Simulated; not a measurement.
The calculation's input:

```
crystal:
  lattice:
    - [2.397396592, 0.0, 0.0]
    - [0.0, 2.397396592, 0.0]
    - [0.0, 0.0, 2.4361423955]
  atoms:
    - { symbol: P, position: [0.0, 0.0, 0.0] }
basis:
  ecutwfc: 420
kpoints:
  mp_grid: { grid: [22, 22, 22] }
hamiltonian:
  xc: pbesol
scf:
  occupations: { method: gaussian, width: 0.1 }
output:
  forces: true
  stress: true
  eigenvalues: true
  write_density: true
  write_potential: true
  elf: true
  volumetric_format: npy
relax:
  adjacent_minimum: "off"
  f_tol: 0.008
  max_steps: 40
  cell: { stress_tol: 0.015, fix: [a, b, gamma] }
```

Command:

```sh
dft run input.yaml --threads 1 --pin off --max-ram 2560MiB --backend cpu --events-out ev --progress --plain --runs-dir out
```

Below, planes, directions and counts refer to the conventional cell (a = 2.40 Å, b = 2.40 Å, c = 2.42 Å, α = 90.00°, β = 90.00°, γ = 90.00°).

The fields are those of the relaxed geometry.

Space group P4/mmm; changed on purpose from its base cell (biaxial strain in the a-b plane, c and atoms relaxed: -1.0 %); computed pressure about 2 GPa in this cell; computed without spin polarisation.

Level of theory: DFT PBEsol, scalar-relativistic, plane waves, PAW.

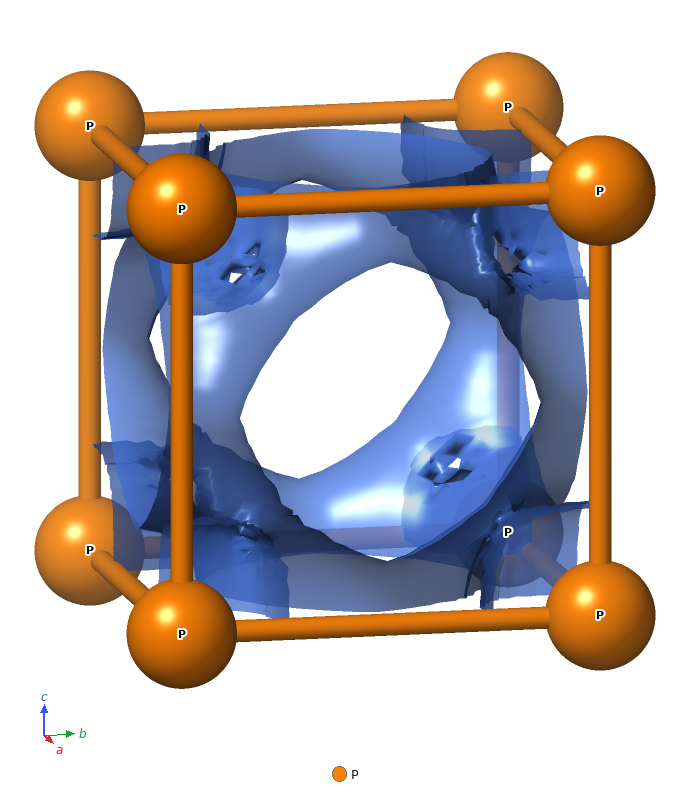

P. Isosurface of the electron localisation function at 0.7 (blue), seen slightly off an axis. Only the valence region is drawn (cores and ρ < 0.01 e/Å³ removed). Sticks mark near contacts.

In a PAW calculation such maps are meaningful between the atoms, not at the nuclei.

Where are the electrons localised?

The surface consists of one network that runs through the whole crystal, counted in one cell of 1 atoms. Any copies at cell faces, edges or corners count once. There are no localised bonds or lone pairs at this value.

Values along some short contacts:
P–P (2.40 Å): the ELF peaks at about 0.85 between the atoms.

Time and hardware: the PBEsol cell relaxation behind this took 44 s of wall time on one thread of Arm Neoverse V1, with a peak memory of 0.41 GiB. The host was shared, so the time is rough. The program was a development build.
